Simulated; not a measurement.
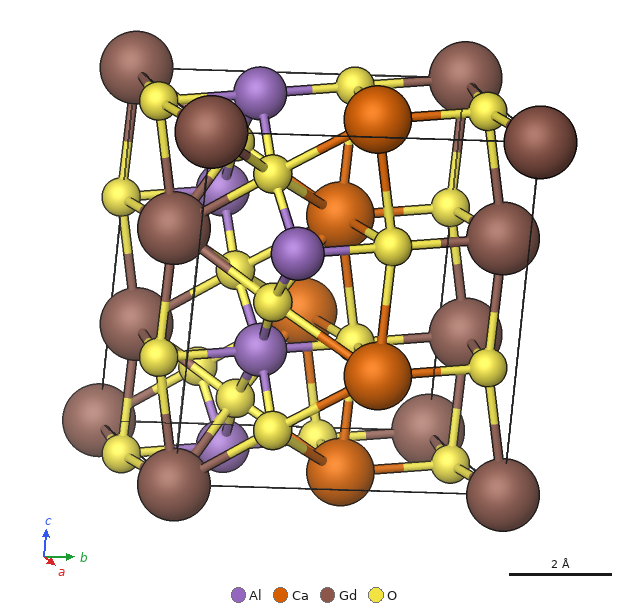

The structure above is drawn in ball-and-stick style and viewed slightly off an axis. The unit cell is outlined; an atom on or near a face, edge or corner is repeated at each equivalent position. Cell: a = 5.220 Å, b = 6.530 Å, c = 8.254 Å, α = 82.74°, β = 71.57°, γ = 66.44°.

Description:

The formula is CaGdAlO$_{4}$. Within 0.01 Å the space group is I4mm (No. 107), body-centred tetragonal. The cell has 21 atoms, namely 3 Ca, 3 Gd, 3 Al, 12 O. Around each Al lie six O in a distorted octahedral arrangement at about 1.8 to 2.1 Å. Ca is linked to nine O at about 2.3 to 2.6 Å. Around each Gd lie nine O at about 2.3 to 2.6 Å. The bonds build a three-dimensional framework.

The cell started as a structure listed in the Materials Project. The atoms were relaxed in a fixed cell with the program, DFT PBE, scalar-relativistic, plane waves, PAW.

Run time: the PBE relaxation behind this (21 atoms in its input) took 24 s (wall time) on 8 threads of Arm Neoverse V1, with a peak memory of 1.4 GiB. The host was shared, and the program was a development build.
